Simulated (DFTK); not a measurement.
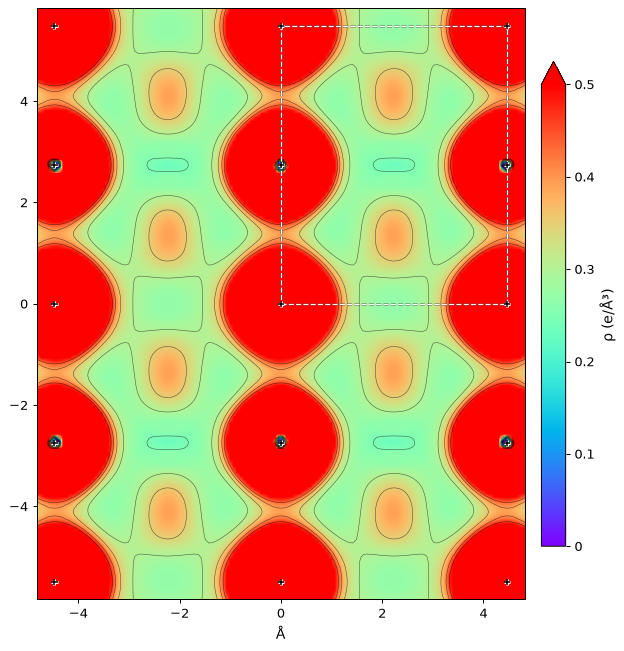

The valence charge density (pseudo) on a plane through atoms (crosses mark nuclei in the plane).

The calculation used Kohn-Sham DFT of a periodic cell, PBE, dojo.nc.sr.PBE.v0_4_1.standard.upf (DFTK 0.8.2).

Candidates:
A. Au, a = 2.90 Å, b = 2.90 Å, c = 4.88 Å, α = 90.00°, β = 90.00°, γ = 120.00°. Space group P6₃/mmc.
B. Pt, a = 3.17 Å, b = 3.17 Å, c = 3.17 Å, α = 90.00°, β = 90.00°, γ = 90.00°. Space group Im-3m; a structure from a database of computed crystals, not necessarily the ambient phase.
C. MoW, a = 3.16 Å, b = 4.47 Å, c = 4.49 Å, α = 90.00°, β = 90.00°, γ = 90.00°. Space group Cmmm; a structure from a database of computed crystals, not necessarily the ambient phase; computed pressure about 3 GPa in this cell.

> Which candidate gave the map?

Candidate C: MoW on the (101̄) plane of the conventional cell, which holds W and Mo. Mo–W (2.74 Å): ρ at the midpoint is about 0.39 e/Å³.

Run times: 3 timed runs behind this (PBE single point) needed 97 s to 6.1 min of wall time each, on one thread of various AMD EPYC and Intel Xeon processors. Launch command: `julia --threads=1 run.jl`. The hosts were shared, so the times are rough.
